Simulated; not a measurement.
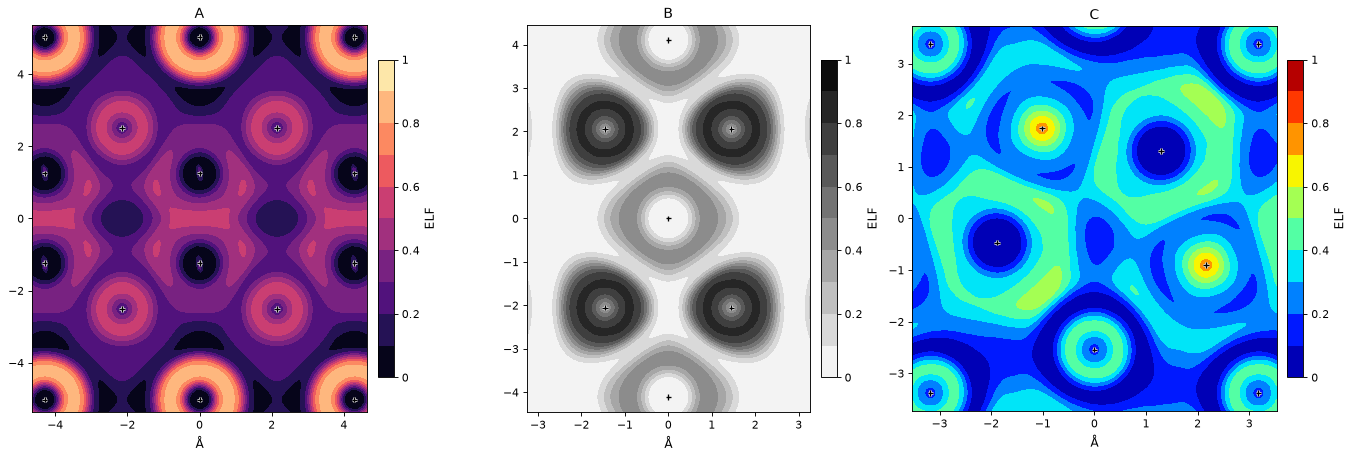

The electron localisation function of 3 systems, each on a plane through atoms (crosses mark nuclei in the plane).

Method: DFT LDA, scalar-relativistic, plane waves, PAW.

System 1: PbF2, the (101) plane of the conventional cell. Space group Fm-3m.

```xyz
12
Lattice="5.8119 0.0000 0.0000 0.0000 5.8119 0.0000 0.0000 0.0000 5.8119" Properties=species:S:1:pos:R:3 pbc="T T T"
Pb    0.0000    0.0000    0.0000
Pb    2.9059    2.9059    0.0000
Pb    2.9059    0.0000    2.9059
Pb    0.0000    2.9059    2.9059
F     1.4530    1.4530    1.4530
F     4.3589    4.3589    1.4530
F     4.3589    1.4530    4.3589
F     1.4530    4.3589    4.3589
F     4.3589    1.4530    1.4530
F     1.4530    4.3589    1.4530
F     1.4530    1.4530    4.3589
F     4.3589    4.3589    4.3589
```

System 2: LaGe2Pd2, the (010) plane of the conventional cell. Space group I4/mmm; a cell that goes back to a database of computed crystals (as listed there, or changed since), not necessarily the ambient phase; computed without spin polarisation.

```
La Ge Pd
1.0
     4.29244    0.00000    0.00000
     0.00000    4.29244    0.00000
     0.00000    0.00000   10.04026
La Ge Pd
2 4 4
Direct
  0.00000 0.00000 0.00000
  0.50000 0.50000 0.50000
  0.00000 0.00000 0.62392
  0.50000 0.50000 0.12392
  0.00000 0.00000 0.37608
  0.50000 0.50000 0.87608
  0.50000 0.00000 0.25000
  0.00000 0.50000 0.75000
  0.00000 0.50000 0.25000
  0.50000 0.00000 0.75000
```

System 3: MgNiGe, the (010) plane of the conventional cell. Space group Pnma; computed without spin polarisation.

```
Mg Ni Ge
1.0
     6.35473    0.00000    0.00000
     0.00000    4.00778    0.00000
     0.00000    0.00000    6.75848
Mg Ni Ge
4 4 4
Direct
  0.00484 0.25000 0.68805
  0.49516 0.75000 0.18805
  0.50484 0.25000 0.81195
  0.99516 0.75000 0.31195
  0.34549 0.25000 0.44595
  0.15451 0.75000 0.94595
  0.84549 0.25000 0.05405
  0.65451 0.75000 0.55405
  0.20872 0.25000 0.11849
  0.29128 0.75000 0.61849
  0.70872 0.25000 0.38151
  0.79128 0.75000 0.88151
```

Question: Which map belongs to which system?

Answer: Panel A is system 2, LaGe2Pd2: the plane holds La, Ge and Pd. Ge–Ge (2.49 Å): the ELF reaches about 0.60 near the midpoint. Panel B is system 1, PbF2: the plane holds Pb and F. Pb–F (2.52 Å): the ELF is about 0.15 at the midpoint: no localised pair shows between them. Panel C is system 3, MgNiGe: the plane holds Mg, Ni and Ge. Ni–Ge (2.35 Å): the ELF is about 0.40 at the midpoint.

Time and hardware: 3 timed runs behind this (LDA cell relaxation; inputs of 3 to 12 atoms) needed 2.3 s to 2.1 min of wall time each, on 2 to 4 threads of various AMD EPYC and Intel Xeon processors. Launch command of the longest: `dft run input.yaml --threads 2 --pin off --max-ram 5120MiB --backend cpu --events-out ev --progress --plain --runs-dir out`. The hosts were shared with other jobs. The program was a development build.
